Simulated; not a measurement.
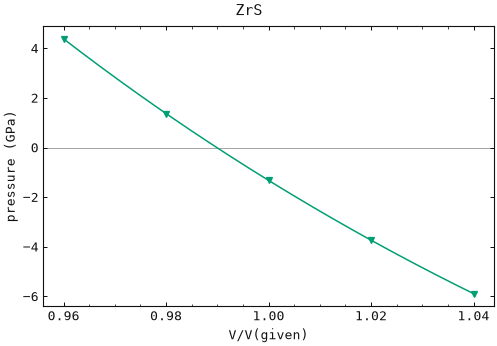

The plot gives the computed pressure against V/V(given) for ZrS, space group Fm-3m (No. 225).

Starting cell:
```cif
data_structure
_symmetry_space_group_name_H-M 'P 1'
_symmetry_Int_Tables_number 1
_cell_length_a 3.7102
_cell_length_b 3.7102
_cell_length_c 3.7102
_cell_angle_alpha 60.000
_cell_angle_beta 60.000
_cell_angle_gamma 60.000
_cell_volume 36.11
loop_
_atom_site_label
_atom_site_type_symbol
_atom_site_fract_x
_atom_site_fract_y
_atom_site_fract_z
_atom_site_occupancy
Zr1 Zr 0.00000 0.00000 0.00000 1
S1 S 0.50000 0.50000 0.50000 1
```

Calculation: periodic Kohn-Sham DFT of a crystal at fixed atoms, scaled to the stated factor times the given cell; pressure positive in compression. Level: PBE.

| setting | value |
| --- | --- |
| method | frozen-core PAW |
| relativity | scalar |
| k mesh | 11×11×11 |
| occupations | Fermi–Dirac |
| smearing width | 0.05 eV |
| wave cutoff | 420 eV |
| PAW set | soft_2 |

V(given) is 18.06 Å³/atom.

How does the pressure vary with V/V(given)?

Answer. It falls from 4.4 GPa at V/V(given) 0.96 to −5.9 GPa at 1.04, and changes sign near 0.99.

What does the calculation give for the volume at zero pressure from a fit of the pressures?

Answer. 17.9 Å³/atom.

Cost: 5 timed runs behind this (inputs of 2 atoms) needed 3.4 to 14 s of wall time each (median 3.7 s), on one thread (processor not recorded). The program was a development build.
